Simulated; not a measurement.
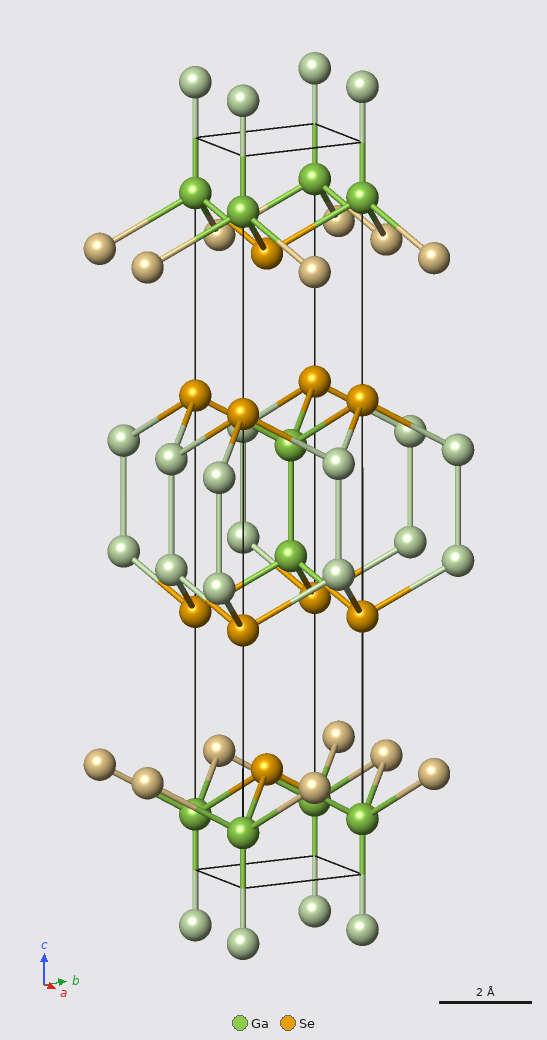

A ball-and-stick rendering, viewed slightly off an axis. Atoms at the boundary of the conventional unit cell (the box) are drawn once for each face, edge or corner they touch. Periodic images bonded to atoms of the box are shown as well, in fainter colours.

GaSe, space group P-6m2 (No. 187), a = 3.755 Å, b = 3.755 Å, c = 16.068 Å, α = 90.00°, β = 90.00°, γ = 120.00°. Its origin is a structure as deposited in the Crystallography Open Database. Earlier steps of the study may have refined or changed the cell and positions. An electronic-structure calculation with the program was run on it.

This one geometry was computed with an electronic-structure code (DFT, plane waves, PAW) at six levels of theory: PBE0, PBE with spin-orbit coupling, LDA, HSE06, PBE and r2SCANh.

Which level gives the highest pressure at this volume, and what does that say about its equilibrium volume?

Highest: PBE with spin-orbit coupling (3.0 GPa) and PBE (3.0 GPa), which points to the largest equilibrium volume. Lowest, with the smallest volume: LDA (-1.7 GPa). Levels within 0.5 GPa of each other can't be told apart.

How does the band gap change with the level of theory?

LDA: a gap of 0.72 eV, direct; PBE with spin-orbit coupling: a gap of 0.94 eV, direct; PBE: a gap of 0.96 eV, direct; HSE06: a gap of 1.85 eV, direct; r2SCANh: a gap of 1.97 eV, direct; PBE0: a gap of 2.47 eV, direct.

Collect the results in a table.

| level | cutoff (eV) | k-mesh of the run's cell | gap (eV) | pressure (GPa) |
| --- | --- | --- | --- | --- |
| PBE0 | 420 | 6×6×2 | 2.47 | 1.1 |
| PBE with spin-orbit coupling | 420 | 12×12×2 | 0.94 | 3.0 |
| LDA | 420 | 12×12×2 | 0.72 | -1.7 |
| HSE06 | 420 | 6×6×2 | 1.85 | 1.3 |
| PBE | 420 | 12×12×2 | 0.96 | 3.0 |
| r2SCANh | 500 | 6×6×2 | 1.97 | 0.4 |

Gaps are taken on the k-mesh, the band path or extra points of each run.

Run times: 6 timed runs behind this (inputs of 8 atoms) needed 6.5 s to 2.2 min of wall time each (median 76 s), on 8 threads of Intel Xeon Platinum 8488C (Sapphire Rapids). Of these: LDA single point, 6.5 s; PBE band structure, 9 s; HSE06 single point, 1.8 min; PBE0 single point, 1.8 min; r2SCANh single point, 2.2 min. Launch command: `dft run input.yaml --threads 8 --pin off --max-ram 12902MiB --backend cpu --events-out ev --progress --plain --runs-dir out`. The times give a sense of scale, and aren't a controlled comparison. The hosts were shared, so the times are rough. The program was a development build.
